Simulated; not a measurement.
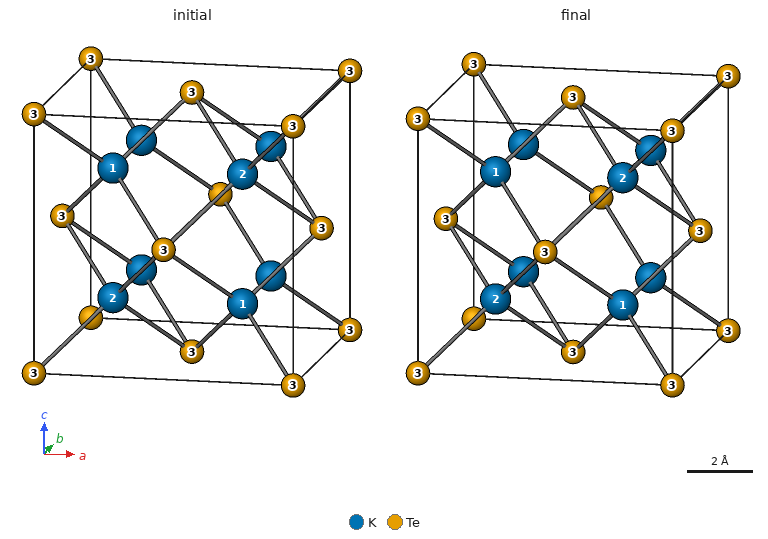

The structure of a crystal of K2Te (built on the database structure type) before (left) and after (right) a relaxation, at one scale.

A ball-and-stick model of the conventional cell (4 times the calculation's cell), seen slightly off an axis. Lengths and directions refer to the drawn axes.

Method: DFT, PBEsol, plane waves, PAW. Set-up: plane-wave cutoff 420 eV; k-point mesh 6 × 6 × 6; occupations fermi dirac; smearing width 0.02 eV; no spin polarisation; cell and atoms relaxed; force threshold 0.005 eV/Å.

Summarise the run.

Answer. The atoms keep their places relative to the cell (all moves are under 0.005 Å). The volume changes by −5.2 %, with a = b = c 8.231 → 8.085 Å (−1.8 %). Among the contacts that change: K1–Te3 3.564 → 3.501 Å. The space group stays Fm-3m (No. 225). Over 2 accepted moves (3 points after the start) the energy falls by 4.9 meV per atom. All forces vanish by symmetry, so only the cell relaxes. Pressure: −0.65 GPa at the start and 0.04 GPa at the end. The SCF was repeated once at an unchanged geometry on a basis and grid sized afresh for the cell, which shifted the energy by 0.1 meV per atom at most.

Time and hardware: the PBEsol relaxation behind this (3 atoms in its input) took 4.2 s on 2 threads of AMD EPYC 7R13 (Zen 3), with a peak memory of 0.54 GiB. Command: `dft run input.yaml --threads 2 --pin off --max-ram 29491MiB --backend cpu --events-out ev --progress --plain --runs-dir out`. The host was shared, and the program was a development build.
